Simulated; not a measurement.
## Electronic structure of WN₂ in real space

```
CELL_PARAMETERS angstrom
2.90152 0.00000 0.00000
-1.45076 2.51279 0.00000
0.00000 0.00000 7.73960
ATOMIC_POSITIONS crystal
W 0.33333 0.66667 0.75000
W 0.66667 0.33333 0.25000
N 0.00000 0.00000 0.90987
N 0.00000 0.00000 0.09013
N 0.00000 0.00000 0.40987
N 0.00000 0.00000 0.59013
```

Space group P6₃/mmc; a cell that goes back to a database of computed crystals (as listed there, or changed since), not necessarily the ambient phase.

The calculation used an electronic-structure code, DFT PBEsol, scalar-relativistic, plane waves, PAW.

The density is the valence pseudo-density of a PAW calculation; it isn't the true density close to the nuclei.

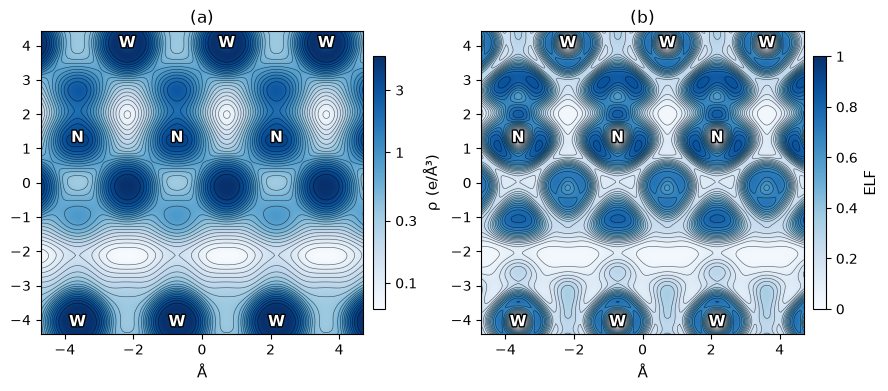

Figure 1. (a) valence pseudo-density; (b) ELF on the (011) plane of the conventional cell.

> Describe what can be read from this map.

- The section cuts through W and N sites.
- Atoms just off the plane (W, 0.4 Å away and N, 0.4 Å away) can leave unmarked features too.
- W–W (2.90 Å): the density is about 0.34 e/Å³ at the midpoint; the ELF is about 0.30 at the midpoint: no localised pair shows between them.
- Between the atoms the lowest density in this plane is 0.06 e/Å³.
- The features right at W lie inside the PAW spheres, where the map follows smoothed inner orbitals and isn't to be read closely.

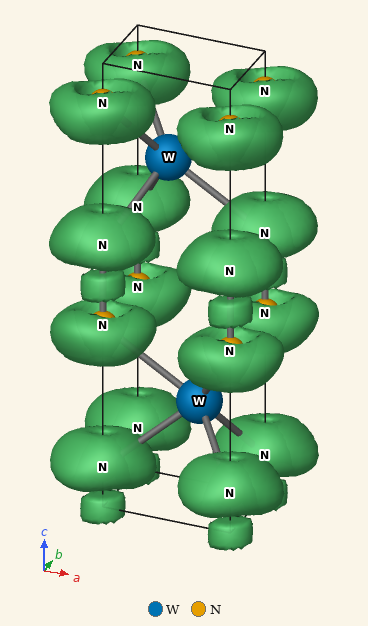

Figure 2. Isosurface of the electron localisation function at 0.7 (green), seen slightly off an axis. Only the valence region is drawn (cores and ρ < 0.01 e/Å³ removed). Sticks mark near contacts.

> Identify the bonds, lone pairs and shells in this picture.

The surface consists of two regions between bonded N–N atoms (shared pairs) and four regions wrapped around N (the valence shell of each), counted in one cell of 6 atoms. Any copies at cell faces, edges or corners count once. Along the contacts the grid gives the following. N–N (1.40 Å): the ELF peaks at about 0.85 between the atoms: localised, covalent bonding. W–N (2.08 Å): the ELF peaks at about 0.85 in the valence shell of N, 0.7 Å from its nucleus, and is about 0.25 at the midpoint.

> Metal or insulator at this level of theory?

It is gapped, with a Kohn–Sham gap of 1.3 eV at the computed k-points (the band edges may lie off the mesh, which would make the gap smaller).

Time and hardware: the PBEsol cell relaxation behind this (6 atoms in its input) took 40 s on one thread of Intel Xeon Platinum 8375C (Ice Lake), with a peak memory of 0.45 GiB. The command was `dft run input.yaml --threads 1 --pin off --max-ram 2560MiB --backend cpu --events-out ev --progress --plain --runs-dir out`. The host was shared, and the program was a development build.
